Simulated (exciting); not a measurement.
# Hf: 7 runs along one coordinate

System: Hf (1 atom in the cell).
Method: Kohn-Sham DFT of a periodic cell, PBE, all-electron LAPW+lo, shipped species files, no spin polarisation (exciting sodium).

The 7 runs differ only in the geometry, by an even scaling of the cell at fixed fractional positions. The structure derives from an entry of the Crystallography Open Database.

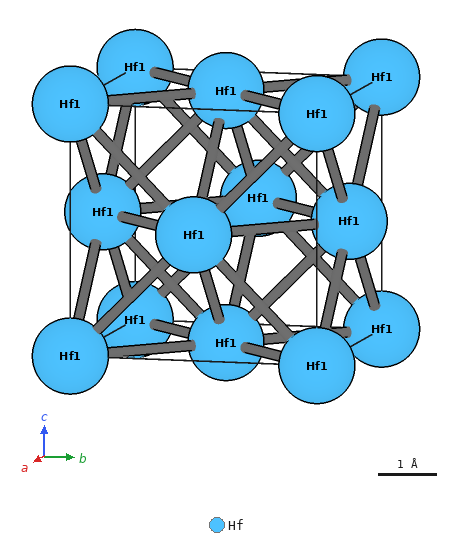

Figure 1. The structure of run 4 (ball-and-stick view of the cell 4 times as large as that of the calculation, set on its symmetry axes, seen slightly off an axis; atoms are numbered from 1 in the order of the input).

## Input of run 4
```
<input>
  <title>Hf</title>
  <structure speciespath="./" tshift="false">
    <crystal scale="1">
      <basevect>0.000000000000 4.195191996669 4.195191996669</basevect>
      <basevect>4.195191996669 0.000000000000 4.195191996669</basevect>
      <basevect>4.195191996669 4.195191996669 0.000000000000</basevect>
    </crystal>
    <species speciesfile="Hf.xml" rmt="2.3">
      <atom coord="0.000000000000 0.000000000000 0.000000000000"/>
    </species>
  </structure>
  <groundstate do="fromscratch" ngridk="10 10 10" rgkmax="9" gmaxvr="14" lmaxapw="10" lmaxmat="10" lmaxvr="8" xctype="GGA_PBE" stype="Fermi Dirac" swidth="0.00183747" nempty="12" ValenceRelativity="iora*" epsengy="1e-05" epspot="1e-05" maxscl="60" tforce="true" outputlevel="normal"/>
  <properties>
    <chargedensityplot>
      <plot3d>
        <box grid="16 16 16">
          <origin coord="0 0 0"/>
          <point coord="1 0 0"/>
          <point coord="0 1 0"/>
          <point coord="0 0 1"/>
        </box>
      </plot3d>
    </chargedensityplot>
    <elfplot>
      <plot3d>
        <box grid="16 16 16">
          <origin coord="0 0 0"/>
          <point coord="1 0 0"/>
          <point coord="0 1 0"/>
          <point coord="0 0 1"/>
        </box>
      </plot3d>
    </elfplot>
    <exccplot>
      <plot3d>
        <box grid="16 16 16">
          <origin coord="0 0 0"/>
          <point coord="1 0 0"/>
          <point coord="0 1 0"/>
          <point coord="0 0 1"/>
        </box>
      </plot3d>
    </exccplot>
  </properties>
</input>
```

Command:
```bash
OMP_NUM_THREADS=1 exciting_smp
```

Run 2 has the same physical settings and fractional positions; its lattice vectors (Å) are:
```
   0.000000    2.189996    2.189996
   2.189996    0.000000    2.189996
   2.189996    2.189996    0.000000
```

## Results, with one run withheld

```csv
run,volume per atom (Å³),"free energy per atom, from the lowest run given (meV)"
1,20.569,59.74
2,21.007,?
3,21.444,16.37
4,21.882,5.41
5,22.320,0.00
6,22.757,0.95
7,23.195,6.39
```

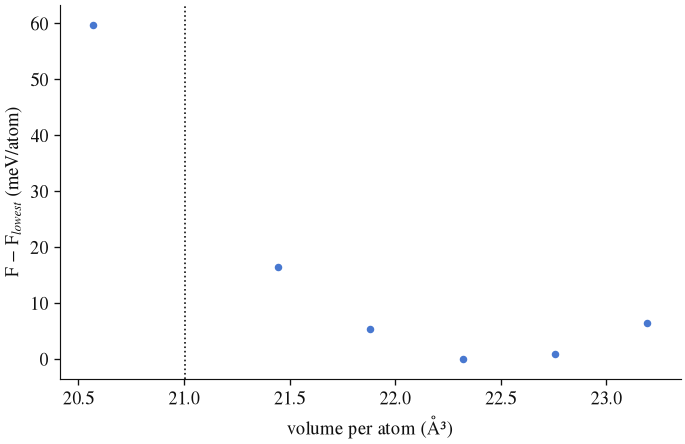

Figure 2. Free energy per atom of the runs given; the dotted line marks run 2.

What should run 2 give?

A cubic polynomial in V^(−2/3) (the Birch–Murnaghan form), fitted to the 6 runs given, misses them by at most 0.23 meV per atom. With x = V^(−2/3) − 0.12737 Å⁻², it reads F = 3.3328 + 3769.5 x + 1.0111e+06 x² − 1.7579e+05 x³ (meV per atom). At run 2 it gives 34.32 meV per atom, and the run itself gives 34.36. The fit has its minimum at 22.490 Å³ per atom, where V d²F/dV² gives 101 GPa: the bulk modulus at this level, since symmetry fixes the shape and the positions.

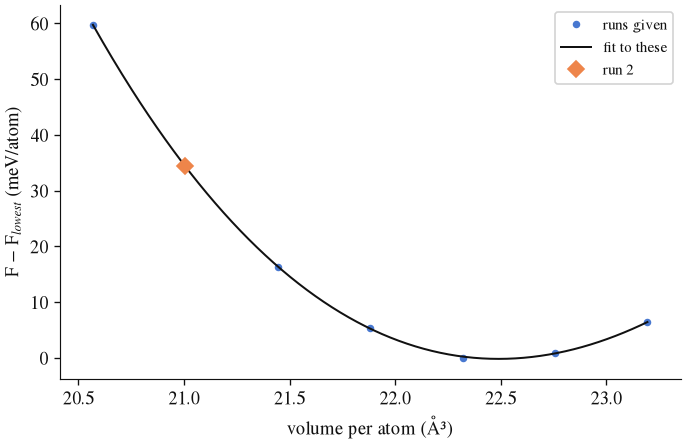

Figure 3. The fit and the withheld run.

## Some lines of the output (run 2)
```
[...]
 Absolute change in total energy   (target) :  0.498298E-02  ( 0.100000E-04)
 Total energy                               :    -15097.83021584
 Fermi energy                               :         0.42013567
 DOS at Fermi energy (states/Ha/cell)       :        31.25770270
 Absolute change in total energy   (target) :  0.721402E-03  ( 0.100000E-04)
 Total energy                               :    -15097.83021709
 Fermi energy                               :         0.42013568
 DOS at Fermi energy (states/Ha/cell)       :        31.25770546
 Absolute change in total energy   (target) :  0.125886E-05  ( 0.100000E-04)
 Total energy                               :    -15097.83021235
 DOS at Fermi energy (states/Ha/cell)       :        31.25770393
 Absolute change in total energy   (target) :  0.474409E-05  ( 0.100000E-04)
 Total energy                               :    -15097.83021346
 DOS at Fermi energy (states/Ha/cell)       :        31.25770402
```

Notes: Spin–orbit coupling is left out, which matters for Hf.

Wall-clock times: PBE equation of state (6 runs), 23 to 30 s each; PBE single point, 41 s. They ran on one thread of Arm Neoverse V2. Each time covers all that its run computed. The hosts were shared, so the times are rough.
